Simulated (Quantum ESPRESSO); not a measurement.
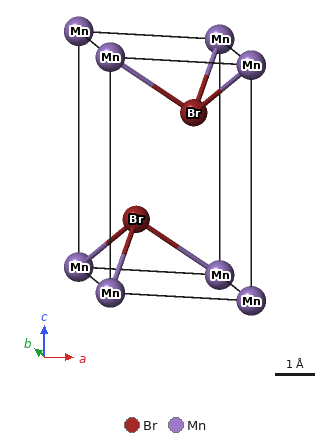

**Figure 1.** The structure (ball-and-stick view of the cell of the calculation, seen slightly off an axis). Near neighbours in the crystal (not all of them lie inside the picture): Br has 3 Mn at 2.69 Å; Mn has 6 Br at 2.69 Å.

# Electronic-structure run, with input and output: MnBr₂ (part 1 of 3)

The run: band-structure run of MnBr₂ (P-3m1, 3 atoms in the cell). Method and program: Kohn-Sham DFT of a periodic cell, PBEsol, GBRV 1.5 PBEsol, spin-polarised (Quantum ESPRESSO 7.5).

The structure derives from an entry of the Crystallography Open Database.

## Input file
```
&CONTROL
  calculation = 'scf'
  prefix = 'pwscf'
  outdir = './tmp'
  pseudo_dir = './pseudo'
  tprnfor = .true.
  tstress = .true.
  disk_io = 'low'
/
&SYSTEM
  ibrav = 0
  celldm(1) = 8
  nat = 3
  ntyp = 2
  ecutwfc = 45
  ecutrho = 360
  nbnd = 25
  occupations = 'smearing'
  smearing = 'fd'
  degauss = 0.00367493
  nspin = 2
  starting_magnetization(1) = 0
  starting_magnetization(2) = 0.2667
/
&ELECTRONS
  conv_thr = 6d-10
  electron_maxstep = 120
  mixing_beta = 0.3
/
ATOMIC_SPECIES
Br    79.9040 br_pbesol_v1.4.uspp.F.UPF
Mn    54.9380 mn_pbesol_v1.5.uspp.F.UPF
CELL_PARAMETERS alat
  0.9023442245088   0.0000000000000   0.0000000000000
 -0.4511721122544   0.7814530213931   0.0000000000000
  0.0000000000000   0.0000000000000   1.4621755889292
ATOMIC_POSITIONS crystal
Br     0.6666666667    0.3333333333    0.7500000000
Br     0.3333333333    0.6666666667    0.2500000000
Mn     0.0000000000    0.0000000000    0.0000000000
K_POINTS automatic
8 8 5 0 0 0
```

## File bands.in
```
&CONTROL
  calculation = 'bands'
  prefix = 'pwscf'
  outdir = './tmp'
  pseudo_dir = './pseudo'
  disk_io = 'low'
  verbosity = 'high'
/
&SYSTEM
  ibrav = 0
  celldm(1) = 8
  nat = 3
  ntyp = 2
  ecutwfc = 45
  ecutrho = 360
  nbnd = 25
  occupations = 'smearing'
  smearing = 'fd'
  degauss = 0.00367493
  nspin = 2
  starting_magnetization(1) = 0
  starting_magnetization(2) = 0.2667
/
&ELECTRONS
  conv_thr = 1d-08
  electron_maxstep = 120
  mixing_beta = 0.3
  diago_full_acc = .true.
  startingwfc = 'random'
/
ATOMIC_SPECIES
Br    79.9040 br_pbesol_v1.4.uspp.F.UPF
Mn    54.9380 mn_pbesol_v1.5.uspp.F.UPF
CELL_PARAMETERS alat
  0.9023442245088   0.0000000000000   0.0000000000000
 -0.4511721122544   0.7814530213931   0.0000000000000
  0.0000000000000   0.0000000000000   1.4621755889292
ATOMIC_POSITIONS crystal
Br     0.6666666667    0.3333333333    0.7500000000
Br     0.3333333333    0.6666666667    0.2500000000
Mn     0.0000000000    0.0000000000    0.0000000000
K_POINTS crystal
60
 0.0000000000  0.0000000000  0.0000000000 1
 0.0714285714  0.0000000000  0.0000000000 1
 0.1428571429  0.0000000000  0.0000000000 1
 0.2142857143  0.0000000000  0.0000000000 1
 0.2857142857  0.0000000000  0.0000000000 1
 0.3571428571  0.0000000000  0.0000000000 1
 0.4285714286  0.0000000000  0.0000000000 1
 0.5000000000  0.0000000000  0.0000000000 1
 0.4583333333  0.0833333333  0.0000000000 1
 0.4166666667  0.1666666667  0.0000000000 1
 0.3750000000  0.2500000000  0.0000000000 1
 0.3333333333  0.3333333333  0.0000000000 1
 0.2962962963  0.2962962963  0.0000000000 1
 0.2592592593  0.2592592593  0.0000000000 1
 0.2222222222  0.2222222222  0.0000000000 1
 0.1851851852  0.1851851852  0.0000000000 1
 0.1481481481  0.1481481481  0.0000000000 1
 0.1111111111  0.1111111111  0.0000000000 1
 0.0740740741  0.0740740741  0.0000000000 1
 0.0370370370  0.0370370370  0.0000000000 1
 0.0000000000  0.0000000000  0.0000000000 1
 0.0000000000  0.0000000000  0.1250000000 1
 0.0000000000  0.0000000000  0.2500000000 1
 0.0000000000  0.0000000000  0.3750000000 1
 0.0000000000  0.0000000000  0.5000000000 1
 0.0625000000  0.0000000000  0.5000000000 1
 0.1250000000  0.0000000000  0.5000000000 1
 0.1875000000  0.0000000000  0.5000000000 1
 0.2500000000  0.0000000000  0.5000000000 1
 0.3125000000  0.0000000000  0.5000000000 1
 0.3750000000  0.0000000000  0.5000000000 1
 0.4375000000  0.0000000000  0.5000000000 1
 0.5000000000  0.0000000000  0.5000000000 1
 0.4666666667  0.0666666667  0.5000000000 1
 0.4333333333  0.1333333333  0.5000000000 1
 0.4000000000  0.2000000000  0.5000000000 1
 0.3666666667  0.2666666667  0.5000000000 1
 0.3333333333  0.3333333333  0.5000000000 1
 0.3030303030  0.3030303030  0.5000000000 1
 0.2727272727  0.2727272727  0.5000000000 1
 0.2424242424  0.2424242424  0.5000000000 1
 0.2121212121  0.2121212121  0.5000000000 1
 0.1818181818  0.1818181818  0.5000000000 1
 0.1515151515  0.1515151515  0.5000000000 1
 0.1212121212  0.1212121212  0.5000000000 1
 0.0909090909  0.0909090909  0.5000000000 1
 0.0606060606  0.0606060606  0.5000000000 1
 0.0303030303  0.0303030303  0.5000000000 1
 0.0000000000  0.0000000000  0.5000000000 1
 0.5000000000  0.0000000000  0.5000000000 1
 0.5000000000  0.0000000000  0.4000000000 1
 0.5000000000  0.0000000000  0.3000000000 1
 0.5000000000  0.0000000000  0.2000000000 1
 0.5000000000  0.0000000000  0.1000000000 1
 0.5000000000  0.0000000000  0.0000000000 1
 0.3333333333  0.3333333333  0.0000000000 1
 0.3333333333  0.3333333333  0.1250000000 1
 0.3333333333  0.3333333333  0.2500000000 1
 0.3333333333  0.3333333333  0.3750000000 1
 0.3333333333  0.3333333333  0.5000000000 1
```

Launch command:
```bash
OMP_NUM_THREADS=1 mpirun -n 2 pw.x -nk 2 -in pw.in > pw.out
OMP_NUM_THREADS=1 mpirun -n 2 pw.x -nk 2 -in bands.in > bands.out
```

## Log
```
This program is part of the open-source Quantum ESPRESSO suite
     for quantum simulation of materials; please cite
         "P. Giannozzi et al., J. Phys.:Condens. Matter 21 395502 (2009);
         "P. Giannozzi et al., J. Phys.:Condens. Matter 29 465901 (2017);
         "P. Giannozzi et al., J. Chem. Phys. 152 154105 (2020);
          URL
     in publications or presentations arising from this work. More details at

     Message from routine setup:
     using ibrav=0 with symmetry is DISCOURAGED, use correct ibrav instead

     K-points division:     npool     =       2
     Subspace diagonalization in iterative solution of the eigenvalue problem:
     a serial algorithm will be used

     G-vector sticks info
     --------------------
     sticks:   dense  smooth     PW     G-vecs:    dense   smooth      PW
     Sum        1285     649    199                60971    21613    3453

     Using Slab Decomposition

     bravais-lattice index     =            0
     lattice parameter (alat)  =       8.0000  a.u.
     unit-cell volume          =     527.8914 (a.u.)^3
     number of atoms/cell      =            3
     number of atomic types    =            2
     number of electrons       =        29.00
     number of Kohn-Sham states=           25
     kinetic-energy cutoff     =      45.0000  Ry
     charge density cutoff     =     360.0000  Ry
     scf convergence threshold =      6.0E-10
     mixing beta               =       0.3000
     number of iterations used =            8  plain     mixing
     Exchange-correlation= SLA  PW   PSX  PSC
                           (   1   4  10   8   0   0   0)

     celldm(1)=   8.000000  celldm(2)=   0.000000  celldm(3)=   0.000000
     celldm(4)=   0.000000  celldm(5)=   0.000000  celldm(6)=   0.000000

     crystal axes: (cart. coord. in units of alat)
               a(1) = (   0.902344   0.000000   0.000000 )
               a(2) = (  -0.451172   0.781453   0.000000 )
               a(3) = (   0.000000   0.000000   1.462176 )

     reciprocal axes: (cart. coord. in units 2 pi/alat)
               b(1) = (  1.108225  0.639834 -0.000000 )
               b(2) = (  0.000000  1.279667  0.000000 )
               b(3) = (  0.000000 -0.000000  0.683912 )

     PseudoPot. # 1 for Br read from file:
     br_pbesol_v1.4.uspp.F.UPF
     Pseudo is Ultrasoft + core correction, Zval =  7.0
     Generated by new atomic code, or converted to UPF format
     Using radial grid of  879 points,  6 beta functions with:
                l(1) =   0
                l(2) =   0
                l(3) =   1
                l(4) =   1
                l(5) =   2
                l(6) =   2
     Q(r) pseudized with  8 coefficients,  rinner =    1.200   1.200   1.200
                                                       1.200   1.200

     PseudoPot. # 2 for Mn read from file:
     mn_pbesol_v1.5.uspp.F.UPF
     Pseudo is Ultrasoft + core correction, Zval = 15.0
     Generated by new atomic code, or converted to UPF format
     Using radial grid of  859 points,  6 beta functions with:
                l(1) =   0
                l(2) =   0
                l(3) =   1
                l(4) =   1
                l(5) =   2
                l(6) =   2
     Q(r) pseudized with  8 coefficients,  rinner =    0.950   0.950   0.950
                                                       0.950   0.950

     atomic species   valence    mass     pseudopotential
     Br                7.00    79.90400     Br( 1.00)
     Mn               15.00    54.93800     Mn( 1.00)

     Starting magnetic structure
     atomic species   magnetization
     Br              0.000
     Mn              0.267

     12 Sym. Ops., with inversion, found

   Cartesian axes

     site n.     atom                  positions (alat units)
         1        Br     tau(   1) = (   0.4511721   0.2604843   1.0966317  )
         2        Br     tau(   2) = (  -0.0000000   0.5209687   0.3655439  )
         3        Mn     tau(   3) = (   0.0000000   0.0000000   0.0000000  )

     number of k points=    40  Fermi-Dirac smearing, width (Ry)=  0.0037
                       cart. coord. in units 2pi/alat
        k(    1) = (   0.0000000   0.0000000   0.0000000), wk =   0.0031250
        k(    2) = (   0.0000000   0.0000000   0.1367825), wk =   0.0062500
        k(    3) = (   0.0000000   0.0000000   0.2735650), wk =   0.0062500
        k(    4) = (   0.0000000   0.1599584   0.0000000), wk =   0.0187500
        k(    5) = (   0.0000000   0.1599584   0.1367825), wk =   0.0187500
        k(    6) = (   0.0000000   0.1599584   0.2735650), wk =   0.0187500
        k(    7) = (   0.0000000   0.3199169   0.0000000), wk =   0.0187500
        k(    8) = (   0.0000000   0.3199169   0.1367825), wk =   0.0187500
        k(    9) = (   0.0000000   0.3199169   0.2735650), wk =   0.0187500
        k(   10) = (   0.0000000   0.4798753   0.0000000), wk =   0.0187500
        k(   11) = (   0.0000000   0.4798753   0.1367825), wk =   0.0187500
        k(   12) = (   0.0000000   0.4798753   0.2735650), wk =   0.0187500
        k(   13) = (   0.0000000  -0.6398337   0.0000000), wk =   0.0093750
        k(   14) = (   0.0000000  -0.6398337   0.1367825), wk =   0.0187500
        k(   15) = (   0.0000000  -0.6398337   0.2735650), wk =   0.0187500
        k(   16) = (   0.1385281   0.2399376   0.0000000), wk =   0.0187500
        k(   17) = (   0.1385281   0.2399376   0.1367825), wk =   0.0375000
        k(   18) = (   0.1385281   0.2399376   0.2735650), wk =   0.0375000
        k(   19) = (   0.1385281   0.3998961   0.0000000), wk =   0.0375000
        k(   20) = (   0.1385281   0.3998961   0.1367825), wk =   0.0375000
        k(   21) = (   0.1385281   0.3998961   0.2735650), wk =   0.0375000
        k(   22) = (   0.1385281   0.5598545   0.0000000), wk =   0.0375000
        k(   23) = (   0.1385281   0.5598545   0.1367825), wk =   0.0375000
        k(   24) = (   0.1385281   0.5598545   0.2735650), wk =   0.0375000
        k(   25) = (   0.2770561   0.4798753   0.0000000), wk =   0.0187500
        k(   26) = (   0.2770561   0.4798753   0.1367825), wk =   0.0375000
        k(   27) = (   0.2770561   0.4798753   0.2735650), wk =   0.0375000
        k(   28) = (   0.2770561   0.6398337   0.0000000), wk =   0.0187500
        k(   29) = (   0.2770561   0.6398337   0.1367825), wk =   0.0375000
        k(   30) = (   0.2770561   0.6398337   0.2735650), wk =   0.0375000
        k(   31) = (   0.0000000   0.1599584  -0.1367825), wk =   0.0187500
        k(   32) = (   0.0000000   0.1599584  -0.2735650), wk =   0.0187500
        k(   33) = (   0.0000000   0.3199169  -0.1367825), wk =   0.0187500
        k(   34) = (   0.0000000   0.3199169  -0.2735650), wk =   0.0187500
        k(   35) = (   0.0000000   0.4798753  -0.1367825), wk =   0.0187500
        k(   36) = (   0.0000000   0.4798753  -0.2735650), wk =   0.0187500
        k(   37) = (  -0.1385281   0.3998961  -0.1367825), wk =   0.0375000
        k(   38) = (  -0.1385281   0.3998961  -0.2735650), wk =   0.0375000
        k(   39) = (  -0.1385281   0.5598545  -0.1367825), wk =   0.0375000
        k(   40) = (  -0.1385281   0.5598545  -0.2735650), wk =   0.0375000

     Dense  grid:    60971 G-vectors     FFT dimensions: (  45,  45,  72)

     Smooth grid:    21613 G-vectors     FFT dimensions: (  32,  32,  50)

     Check: negative core charge=   -0.000005
     Generating pointlists ...
     new r_m :   0.2625 (alat units)  2.1002 (a.u.) for type    1
     new r_m :   0.2625 (alat units)  2.1002 (a.u.) for type    2

     Initial potential from superposition of free atoms

     starting charge      28.4999, renormalised to      29.0000
     Starting wfcs are   21 randomized atomic wfcs +    4 random wfcs

     Self-consistent Calculation

     iteration #  1     ecut=    45.00 Ry     beta= 0.30
     Davidson diagonalization with overlap
     ethr =  1.00E-02,  avg # of iterations =  7.0

     Threshold (ethr) on eigenvalues was too large:
     Diagonalizing with lowered threshold

     Davidson diagonalization with overlap
     ethr =  5.76E-04,  avg # of iterations =  2.2

     total energy              =    -292.21236012 Ry
     estimated scf accuracy    <       0.18255110 Ry

     total magnetization       =     5.00 Bohr mag/cell
     absolute magnetization    =     5.00 Bohr mag/cell

     iteration #  2     ecut=    45.00 Ry     beta= 0.30
     Davidson diagonalization with overlap
     ethr =  6.29E-04,  avg # of iterations =  1.8

     total energy              =    -292.24716780 Ry
     estimated scf accuracy    <       0.02574602 Ry

     total magnetization       =     5.00 Bohr mag/cell
     absolute magnetization    =     5.00 Bohr mag/cell

     iteration #  3     ecut=    45.00 Ry     beta= 0.30
     Davidson diagonalization with overlap
     ethr =  8.88E-05,  avg # of iterations =  6.3

     total energy              =    -292.25510644 Ry
     estimated scf accuracy    <       0.00926221 Ry

     total magnetization       =     5.00 Bohr mag/cell
     absolute magnetization    =     5.00 Bohr mag/cell

     iteration #  4     ecut=    45.00 Ry     beta= 0.30
     Davidson diagonalization with overlap
     ethr =  3.19E-05,  avg # of iterations =  3.0

     negative rho (up, down):  0.000E+00 3.378E-04

     total energy              =    -292.25812526 Ry
     estimated scf accuracy    <       0.00251632 Ry

     total magnetization       =     5.00 Bohr mag/cell
     absolute magnetization    =     5.00 Bohr mag/cell

     iteration #  5     ecut=    45.00 Ry     beta= 0.30
     Davidson diagonalization with overlap
     ethr =  8.68E-06,  avg # of iterations =  6.6

     negative rho (up, down):  0.000E+00 3.606E-04

     total energy              =    -292.25853946 Ry
     estimated scf accuracy    <       0.00002630 Ry

     total magnetization       =     5.00 Bohr mag/cell
     absolute magnetization    =     5.00 Bohr mag/cell

     iteration #  6     ecut=    45.00 Ry     beta= 0.30
     Davidson diagonalization with overlap
     c_bands:  1 eigenvalues not converged
     ethr =  9.07E-08,  avg # of iterations =  6.8

     negative rho (up, down):  0.000E+00 3.618E-04

     total energy              =    -292.25861705 Ry
     estimated scf accuracy    <       0.00001206 Ry

     total magnetization       =     5.00 Bohr mag/cell
     absolute magnetization    =     5.00 Bohr mag/cell

     iteration #  7     ecut=    45.00 Ry     beta= 0.30
     Davidson diagonalization with overlap
     ethr =  4.16E-08,  avg # of iterations =  2.3

     negative rho (up, down):  0.000E+00 3.579E-04

     total energy              =    -292.25862024 Ry
     estimated scf accuracy    <       0.00000613 Ry

     total magnetization       =     5.00 Bohr mag/cell
     absolute magnetization    =     5.00 Bohr mag/cell

     iteration #  8     ecut=    45.00 Ry     beta= 0.30
     Davidson diagonalization with overlap
     ethr =  2.11E-08,  avg # of iterations =  1.9

     negative rho (up, down):  0.000E+00 3.585E-04

     total energy              =    -292.25862216 Ry
     estimated scf accuracy    <       0.00000022 Ry

     total magnetization       =     5.00 Bohr mag/cell
     absolute magnetization    =     5.00 Bohr mag/cell

     iteration #  9     ecut=    45.00 Ry     beta= 0.30
     Davidson diagonalization with overlap
     ethr =  7.62E-10,  avg # of iterations =  5.8
```

Time and hardware: the PBEsol band structure behind this (3 atoms in its input) took 3.7 min on 2 MPI ranks of Arm Neoverse V2. The host was shared, so the time is rough.
